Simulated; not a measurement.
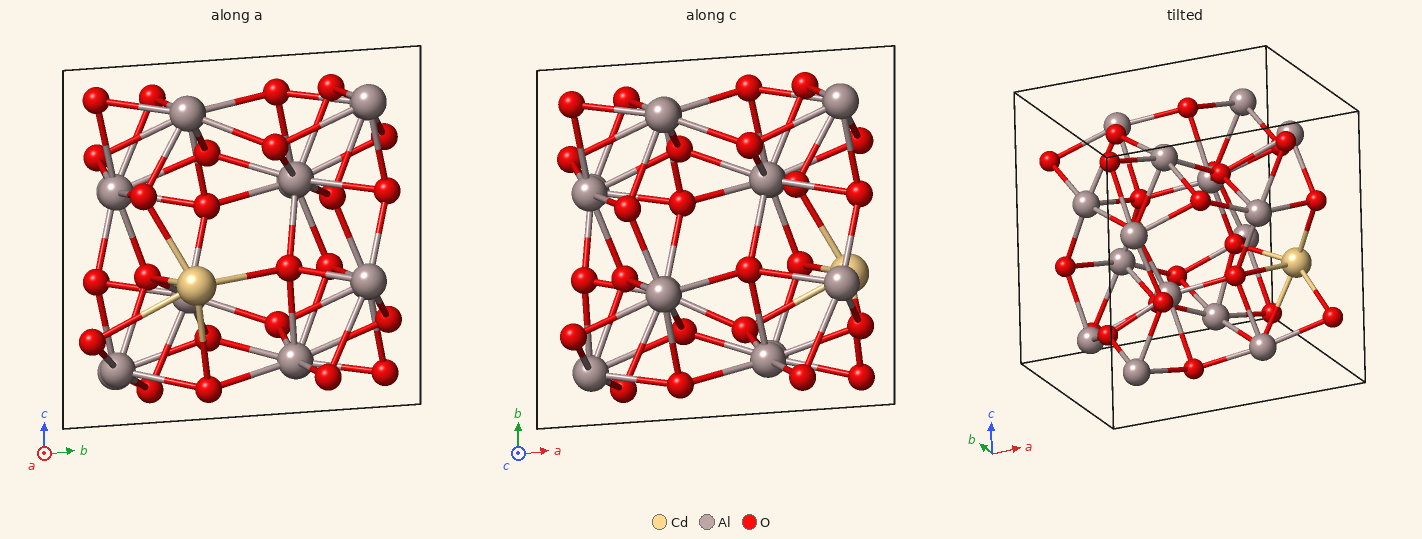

View along the a axis, along the c axis and slightly off an axis, drawn as a ball-and-stick model. The simulation cell is outlined; an atom on or near a face, edge or corner is repeated at each equivalent position. Cell: a = 7.069 Å, b = 7.069 Å, c = 7.069 Å, α = 85.73°, β = 85.73°, γ = 85.73°.

In words:

- The structure is one of Al15CdO24.
- Space group: R3 (No. 146). Lattice: rhombohedral (trigonal R).
- Atoms per cell: 40 (15 Al, 1 Cd, 24 O).
- Cd is coordinated by six O at about 2.1 to 2.3 Å. About every Al there are six O in a distorted octahedral arrangement at about 1.8 to 2.1 Å. Not all metal-metal contacts are counted.
- The numbers of neighbours within bonding distance are O 4. Not all metal-metal contacts are counted.
- The bonds build a three-dimensional framework.

Starting structure: a structure listed in the Materials Project, repeated into a supercell with a point defect put in. The atoms were relaxed in a fixed cell with the program, DFT PBE, scalar-relativistic, plane waves, PAW.

The PBE relaxation behind this (40 atoms in its input) took 20 s of wall time on 8 threads of Arm Neoverse V1, with a peak memory of 0.84 GiB. Command: `dft run input.yaml --threads 8 --pin off --max-ram 16384MiB --backend cpu --events-out ev --progress --plain --runs-dir out`. The host was shared, so the time is rough. The program was a development build.
